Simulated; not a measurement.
**Run report: C, geometry relaxation**

- system: C (P6₃/mmc, 4 atoms in the cell)
- method: DFT PBE, scalar-relativistic, plane waves, PAW, PAW set soft_1, no spin polarisation

The structure derives from an entry of the Crystallography Open Database.

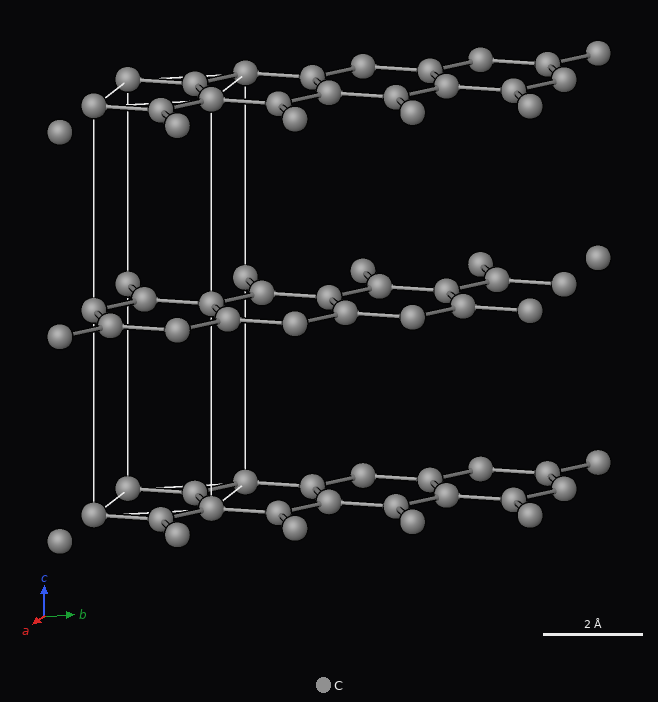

*The input geometry (ball-and-stick view of the cell of the calculation, repeated 2 × 4 × 1, seen slightly off an axis). An atom can appear more than once, as a periodic image.*

**Input file**
```yaml
crystal:
  lattice:
    - [2.4665231295, 0.0, 0.0]
    - [-1.2332615647, 2.1360716891, 0.0]
    - [0.0, 0.0, 8.5653080463]
  atoms:
    - { symbol: C, position: [0.0, 0.0, 0.0025000403] }
    - { symbol: C, position: [0.0, 0.0, 0.5025000403] }
    - { symbol: C, position: [0.3333333333, 0.6666666667, 0.0024999597] }
    - { symbol: C, position: [0.6666666667, 0.3333333333, 0.5024999597] }
basis:
  ecutwfc: 520.0
kpoints:
  mp_grid: { grid: [21, 21, 6] }
hamiltonian:
  xc: pbe
  pseudopotentials: { kind: paw, paw: { folder: soft_1 } }
scf:
  occupations: { method: gaussian, width: 0.1 }
output:
  forces: true
  stress: true
  eigenvalues: true
  write_density: true
  write_potential: true
  elf: true
  volumetric_format: npy
relax:
  adjacent_minimum: "off"
  f_tol: 0.005
  max_steps: 80
  cell: { stress_tol: 0.05 }
```

Machine: 2 threads of Arm Neoverse N1, 98 GiB of memory available, shared host.

Command:
```bash
dft run input.yaml --threads 2 --pin off --max-ram 4096MiB --backend cpu --events-out ev --progress --plain --runs-dir out
```

**What the program printed**
```
Engine: dft, aarch64-unknown-linux-gnu
Pseudopotentials: kind: paw
Pseudopotential: C, paw, valence charge 4, recommended cutoff 420 eV (normal), [file]
Functional definition: PBE
  parameter kappa = 0.804
  parameter beta = 0.06672455060314922
  exchange = pbe_x(kappa = kappa, mu = beta*pi^2/3)
  correlation = pbe_c(beta = beta)
Crystal: 4 atoms, lattice volume = 45.128 Å³
Basis set: ecut = 520 eV, 1201 PW (Γ), exchange–correlation on 40×40×128 points (8 copies of the dense FFT grid, shifted against one another)
Bands: 12, of which v1, the nominal top of the filled ones, is band 8 counted from 1 (7 counted from 0)
Symmetry: 24 space group operations
Space group: P63/mmc (ITA 194), of the structure as read, at distance tolerance 3.6e-5 Å
k-points: 192 of 2646
Non-local potential: C, projectors of the file, l = 0: 2, l = 1: 2, l = 2: 1
PAW form: soft (Blöchl's): semilocal exchange-correlation on the pseudo side does not see the compensation charge
PAW one-centre angular grid: C, 110 points (default); XC on 64 Gauss nodes
Initial density: superposition of atomic densities (chi_scale 0.1, normalization cell)
Initial wavefunctions: pseudopotential atomic-orbital guess
Functional: x = pbe(κ = 0.804, μ = 0.2195149727645171), c = pbe(β = 0.06672455060314922)
SCF iter   1: F=—  HF=-1006.054603 eV  |F-HF|=—  |Δ(HF+E_count)|=         —  Δρ=1.13e-1  dr2=5.26e0  ethr=3.10e-3  ⟨swp⟩=5.6  Hψ=13919  notcnv=0
preconditioner: auto → LDOS  [metal: Δε(μ)=0.000 eV  Ē_g=16.277 eV  σ=0.100 eV  W_gap=0.00  n_scr=6 (ndim 8)  ℏωp=22.1 eV  f_vac=0.146  D(μ)=0.18/eV (n_scr^D=2)  β→1.0]
SCF iter   2: F=—  HF=-1004.177957 eV  |F-HF|=—  |Δ(HF+E_count)|=    1.88e0  Δρ=4.12e-2  dr2=8.51e-1  ethr=3.10e-3  ⟨swp⟩=3.6  Hψ=7582  notcnv=0
SCF iter   3: F=—  HF=-1003.782225 eV  |F-HF|=—  |Δ(HF+E_count)|=   3.96e-1  Δρ=2.95e-3  dr2=3.93e-3  ethr=3.10e-3  ⟨swp⟩=2.9  Hψ=6226  notcnv=0
SCF iter   4: F=—  HF=-1003.781436 eV  |F-HF|=—  |Δ(HF+E_count)|=   7.88e-4  Δρ=2.22e-3  dr2=1.92e-3  ethr=2.46e-5  ⟨swp⟩=2.1  Hψ=4227  notcnv=0
SCF iter   5: F=—  HF=-1003.780948 eV  |F-HF|=—  |Δ(HF+E_count)|=   4.89e-4  Δρ=2.57e-4  dr2=1.87e-5  ethr=1.20e-5  ⟨swp⟩=2.2  Hψ=3754  notcnv=0
SCF iter   6: F=—  HF=-1003.780974 eV  |F-HF|=—  |Δ(HF+E_count)|=   2.59e-5  Δρ=2.71e-5  dr2=2.34e-7  ethr=1.17e-7  ⟨swp⟩=2.4  Hψ=3774  notcnv=0
SCF iter   7: F=-1003.780974 eV  HF=-1003.780974 eV  |F-HF|=1.46e-10  |Δ(HF+E_count)|=   5.79e-8  Δρ=2.62e-6  dr2=2.37e-9  ethr=6.25e-10  ⟨swp⟩=10.7  Hψ=19144  notcnv=0
SCF 1 converged in 7 iterations: F = -1003.780974 eV  dr2 = 2.37e-9
  greatest PAW one-centre occupation: 0.673 electrons in one spin orbital (limit 2), on the C atom at site 1 (counted from 0), in its partial waves of l = 0
relax step   1: F+E_penalty+E_count = -1003.78097377 eV  Δ(F+E_penalty+E_count) = +0.000e0 eV  max|allowed force component| = 3.516e-16 eV/Å  Δτ_max = 0.0000 Å  P = +0.002 GPa  Ω = 45.128 Å³  (7 SCF iters, dr2 threshold 1.00e-7 eV, accepted)
Initial density: handed on by an earlier stage of this run
Initial wavefunctions: pseudopotential atomic-orbital guess (no wavefunctions were taken with the density)
iter 1 solved again at ethr=7.25e-8 eV; its pass at ethr=3.10e-3 eV (dr2=1.16e-5 eV) is discarded
SCF iter   1: F=—  HF=-1003.780951 eV  |F-HF|=—  |Δ(HF+E_count)|=         —  Δρ=2.84e-6  dr2=2.73e-9  ethr=7.25e-8  ⟨swp⟩=3.6  Hψ=20881  notcnv=0
eigensolver tolerance schedule: the retry pair's looser diagonalisation over-reported the residual by 4246.54 of it (diagonalisation noise at 0.11 of the residual, at the tolerance the schedule requests for it); recorded, not acted on — ethr = c·dr2/N_el stays at c = 1.0e-1
preconditioner: auto → LDOS  [metal: Δε(μ)=0.001 eV  Ē_g=15.299 eV  σ=0.100 eV  W_gap=0.00  n_scr=6 (ndim 8)  ℏωp=22.1 eV  f_vac=0.243  D(μ)=0.16/eV (n_scr^D=2)  β→1.0]
SCF iter   2: F=—  HF=-1003.780974 eV  |F-HF|=—  |Δ(HF+E_count)|=   2.29e-5  Δρ=1.57e-6  dr2=9.73e-10  ethr=1.71e-11  ⟨swp⟩=3.1  Hψ=4971  notcnv=0
SCF iter   3: F=—  HF=-1003.780974 eV  |F-HF|=—  |Δ(HF+E_count)|=   2.35e-9  Δρ=6.65e-7  dr2=1.55e-10  ethr=6.08e-12  ⟨swp⟩=2.0  Hψ=3831  notcnv=0
SCF iter   4: F=-1003.780974 eV  HF=-1003.780974 eV  |F-HF|=1.92e-10  |Δ(HF+E_count)|=  3.14e-10  Δρ=1.85e-7  dr2=4.35e-12  ethr=1.00e-12  ⟨swp⟩=7.1  Hψ=12472  notcnv=0
SCF 2 converged in 4 iterations: F = -1003.780974 eV  dr2 = 4.35e-12
relax step   2: F+E_penalty+E_count = -1003.78097377 eV  Δ(F+E_penalty+E_count) = -6.600e-10 eV  max|allowed force component| = 1.850e-16 eV/Å  Δτ_max = 0.0000 Å  P = +0.002 GPa  Ω = 45.128 Å³  stress off target by 3.34e-2 GPa  SCF on the basis re-selected at this cell (its energy is not comparable with the rows above)  (4 SCF iters)
```

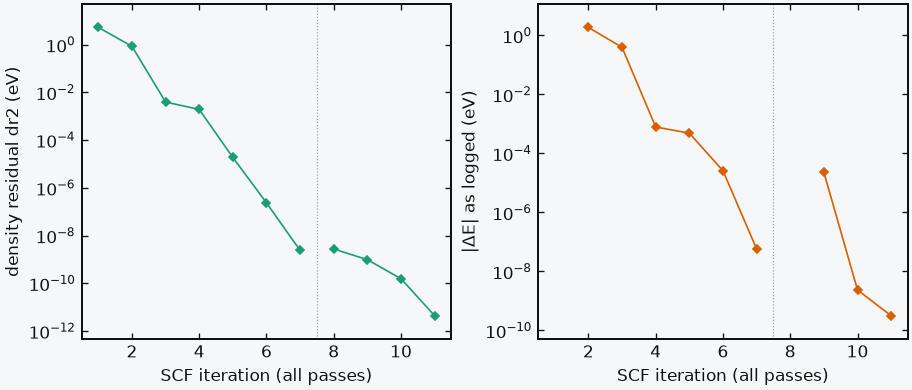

*Convergence of the self-consistent field: density residual dr2 and size of the energy change against the SCF iteration. The dotted lines part the SCF passes of the relaxation: geometry steps, rejected trials and re-solves on a re-selected basis.*

The passes take 7 and 4 iterations.

```
basis re-selected at this cell: Δ(F+E_penalty+E_count) = -6.600e-10 eV, ΔP = +0.000 GPa vs the last step (what re-selecting the basis moved, of the pressure what is left beyond the Pulay correction that the steps carried, after the strain that the cell walked since its last selection, with what the two solves' SCF thresholds leave and, on support functions, any second-order correction that the steps lacked; it is no measure of the basis error at this ecutwfc). This SCF's stress stands 3.34e-2 GPa from its target on what of the cell is left free (relax.cell.stress_tol is 5.00e-2 GPa) and its largest allowed force component is 1.85e-16 eV/Å (relax.f_tol is 5.00e-3 eV/Å): within both
SCF converged after 4 iterations
Free energy (F): -1003.780974 eV
Harris-Foulkes:  -1003.780974 eV  (|F-HF|=1.92e-10)
Internal energy: -1003.780195 eV  (E = F + TS)
E sigma→0 (E₀):  -1003.780585 eV
Entropy (-TS):   -0.000778 eV (-0.195 meV/atom)
Fermi energy:    4.577925 eV
--- Per-component energies (eV) ---
  E_band       = -73.087260
  E_kinetic    = 353.601878
  E_local      = -886.600567  (includes V_loc(G=0)·N_el)
  E_nonlocal   = 93.814277
  E_hartree    = 314.269111
  E_xc         = -187.667210
  E_vxc        = -231.065425  (∫ρ·V_xc dr)
  E_paw        = -400.406301  (= ΣΔE_a)
  E_vpaw       = -31.375664  (= ΣTr[D̂ρ^β])
  E_aug_tail   = 0.000001  (compensation charges beyond the density's cutoff)
  E_ewald      = -290.791385
  E_smearing   = -0.000778  (= −TS)
  E_closure    = -0.000000  (closes the sum)
  Σ components = -1003.780974   (vs F -1003.780974, Δ=0.00e0)
--- Forces (eV/Å), atoms counted from 1 ---
  atom   1  C      0.00000000    -0.00000000    -0.00000000
  atom   2  C     -0.00000000     0.00000000     0.00000000
  atom   3  C      0.00000000    -0.00000000     0.00000000
  atom   4  C     -0.00000000     0.00000000    -0.00000000
  max |Σ_I F_I| component: 1.48e-16 eV/Å
--- Stress (GPa, compression-positive) ---
       -0.013431       0.000000       0.000000
       -0.000000      -0.013431       0.000000
        0.000000       0.000000       0.033392
  P = ⅓ Tr σ = 0.0022 GPa (0.022 kbar)
--- Band table (eV; the first three rows and the last of 192) ---
  k-point 0: bands = ["-14.9577", "-14.9235", "-3.2674", "-2.7998", "1.5350", "1.5350", "1.5360", "1.5360", "7.6531", "10.9133", "12.9019", "12.9019"]
  k-point 1: bands = ["-14.9555", "-14.9258", "-3.2384", "-2.8337", "1.5351", "1.5351", "1.5360", "1.5360", "7.8018", "10.5217", "12.9022", "12.9022"]
  k-point 2: bands = ["-14.9492", "-14.9321", "-3.1575", "-2.9243", "1.5353", "1.5353", "1.5358", "1.5358", "8.2321", "9.7166", "12.9030", "12.9030"]
  k-point 191: bands = ["-8.0250", "-8.0250", "-8.0247", "-8.0247", "-5.9848", "-5.9848", "4.5772", "4.5772", "4.5784", "4.5784", "14.9976", "14.9976"]
--- Relaxed structure (1 steps of the walk, 1 accepted, 1 SCFs on fresh bases) ---
  F+E_penalty+E_count = -1003.78097377 eV   max|allowed force component| = 1.850e-16 eV/Å   (the final SCF, on the basis selected at the relaxed cell)
  cell:  # Å, volume = 45.1278 Å³
    - [2.4665231294602235, -2.8867532568301906e-11, 0.0]
    - [-1.2332615647051117, 2.1360716891488813, 0.0]
    - [0.0, 0.0, 8.5653080463]
  atoms:
    - { symbol: C, position: [0.0, 0.0, 0.0025000000000000005] }
    - { symbol: C, position: [0.0, 0.0, 0.5025000000000001] }
    - { symbol: C, position: [0.33333333333333337, 0.6666666666666669, 0.0025000000000000096] }
    - { symbol: C, position: [0.6666666666666667, 0.33333333333333337, 0.5025000000000001] }
```

**Trajectory as extended XYZ (Å, eV, eV/Å), 2 frames, from step=1 to step=2**
```
4
Lattice="2.4665 0.0000 0.0000 -1.2333 2.1361 0.0000 0.0000 0.0000 8.5653" Properties=species:S:1:pos:R:3:forces:R:3 step=1 energy=-1003.78097 pressure_GPa=0.00
C     0.0000    0.0000    0.0214    0.0000   0.0000   0.0000
C     0.0000    0.0000    4.3041    0.0000   0.0000   0.0000
C     0.0000    1.4240    0.0214    0.0000   0.0000   0.0000
C     1.2333    0.7120    4.3041    0.0000   0.0000   0.0000
4
Lattice="2.4665 0.0000 0.0000 -1.2333 2.1361 0.0000 0.0000 0.0000 8.5653" Properties=species:S:1:pos:R:3:forces:R:3 step=2 energy=-1003.78097 pressure_GPa=0.00
C     0.0000    0.0000    0.0214    0.0000   0.0000   0.0000
C     0.0000    0.0000    4.3041    0.0000   0.0000   0.0000
C     0.0000    1.4240    0.0214    0.0000   0.0000   0.0000
C     1.2333    0.7120    4.3041    0.0000   0.0000   0.0000
```

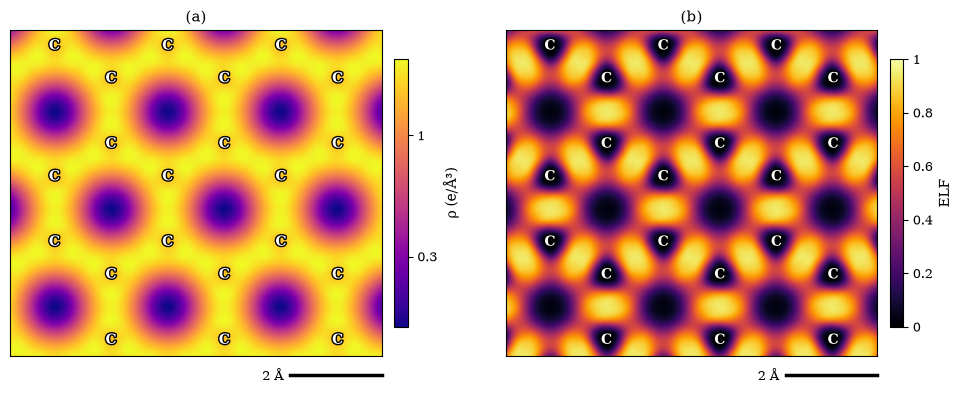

*(a) valence electron density; (b) electron localisation function on the (001) plane of the conventional cell.*

The section cuts through C sites. C–C (1.42 Å): ρ is about 2 e/Å³ halfway, a local maximum along the line; the ELF peaks at about 0.95 between the atoms (a shared electron pair). Away from the nuclei the density in this plane falls to 0.15 e/Å³ at its lowest. The plotted fields are those of the smooth pseudo-waves, so they aren't physical inside the PAW spheres.

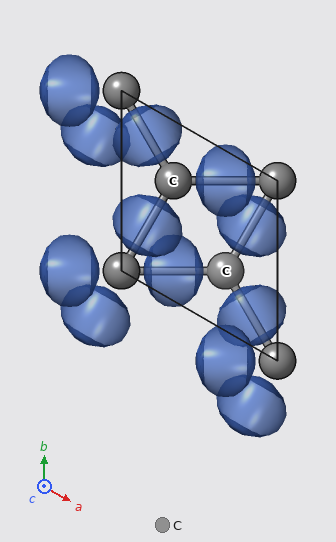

*Isosurface of the electron localisation function at 0.7 (blue), seen along the c axis. Core shells and regions of very low density are left out. Sticks mark near contacts. The outline is the cell set on symmetry axes.*

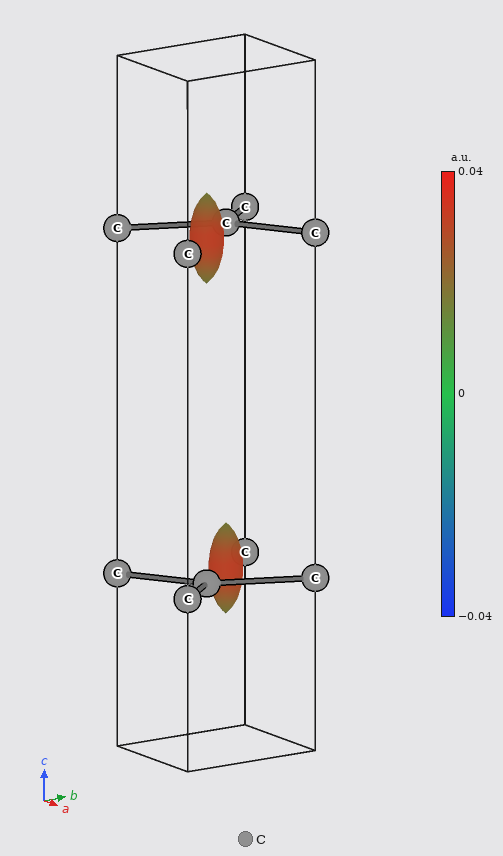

*Non-covalent interaction (NCI) plot: the surface where the reduced density gradient is 0.5, for densities under 0.05 a.u., coloured by sign(λ₂)ρ; seen slightly off an axis. The outline is the cell set on symmetry axes.*

**Summary**

- outcome: converged
- space group (tolerance 0.01 Å): P6₃/mmc (194)
- electrons treated: 16
- free energy: −1003.7810 eV
- Fermi energy: 4.578 eV
- gap on the k-point mesh: none (metallic)
- pressure: 0.00 GPa
- final volume: 45.13 Å³
- largest force (length of the vector) at the end: under 0.001 eV/Å
- final cell: a = 2.467 Å, b = 2.467 Å, c = 8.565 Å, α = 90.00°, β = 90.00°, γ = 120.00°
- wall time: 17 s (CPU time 33 s)
- peak memory: 0.42 GiB
